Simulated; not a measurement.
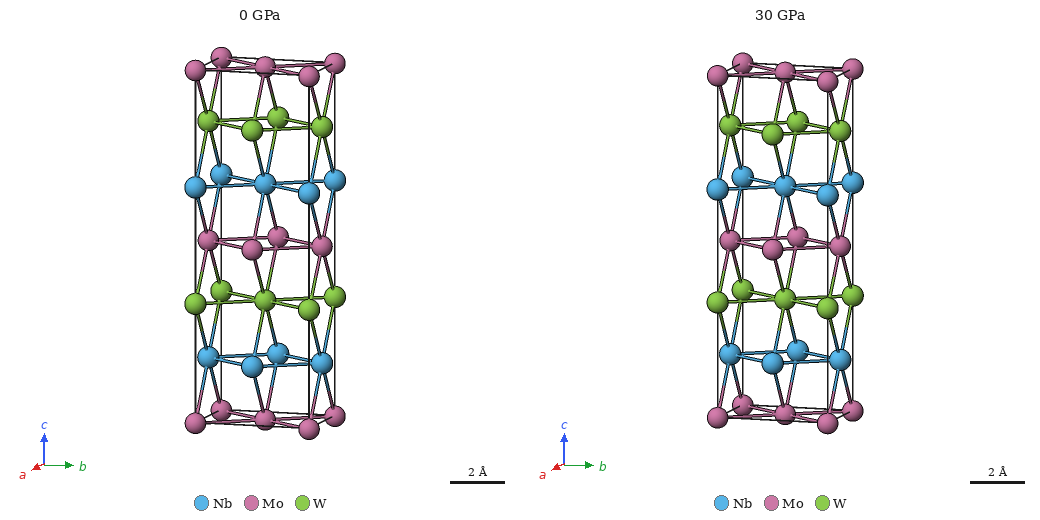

NbMoW, space group Fmm2 (No. 42), relaxed (cell and atoms) under a series of hydrostatic pressures; the conventional cell is drawn at the lowest and the highest, to one scale (sticks follow a distance rule). The start was a structure listed in the Materials Project. It needn't be the stable form of this composition.

Alike in all runs: unnamed code; functional PBEsol; potentials built-in PAW; cutoff 420 eV; k mesh 10 × 10 × 10 on the run's cell of 3 atoms; occupations fermi-dirac, width 0.05 eV; no spin polarisation; no spin-orbit coupling.

| pressure (GPa) | volume (Å³/atom) | a (Å) | b (Å) | c (Å) |
| --- | --- | --- | --- | --- |
| 0.0 | 16.068 | 3.176 | 4.502 | 13.483 |
| 2.0 | 15.947 | 3.168 | 4.491 | 13.452 |
| 5.0 | 15.774 | 3.157 | 4.473 | 13.404 |
| 10.0 | 15.504 | 3.139 | 4.447 | 13.330 |
| 20.0 | ? | ? | ? | ? |
| 30.0 | 14.611 | 3.078 | 4.360 | 13.068 |

What equation of state do the given rows imply, and what volume does it predict for the missing row?

The fit gives V0 = 16.07 Å³/atom, B0 = 260 GPa and B0′ = 4.1, which puts the volume at 20.0 GPa at 15.03 Å³/atom. The run gave volume 15.026 Å³/atom; a 3.106 Å; b 4.400 Å; c 13.192 Å.

Which axis yields most up to 30 GPa?

The axes shrink nearly alike: a −3.1 %, b −3.2 %, c −3.1 %, against −9.1 % in volume.

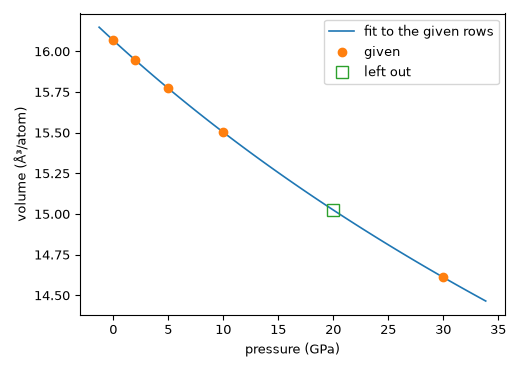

Volume against pressure, with the fit. The structure was kept in its own symmetry, so a change to another phase within this range wouldn't be seen.

Caveat: the plane-wave basis is chosen anew once the cell has moved, so the energies of steps on either side of that aren't comparable; spin-orbit coupling is left out, which matters for W, if less for volumes and forces than for levels.

Run times: 6 timed runs behind this (PBEsol cell relaxation; inputs of 3 atoms) needed 74 to 85 s of wall time each (median 76 s), on 2 threads of Intel Xeon Platinum 8259CL (Skylake/Cascade Lake). Launch command: `dft run input.yaml --threads 2 --pin off --max-ram 5632MiB --backend cpu --events-out ev --progress --plain --runs-dir out`. The hosts were shared, so the times are rough. The program was a development build.
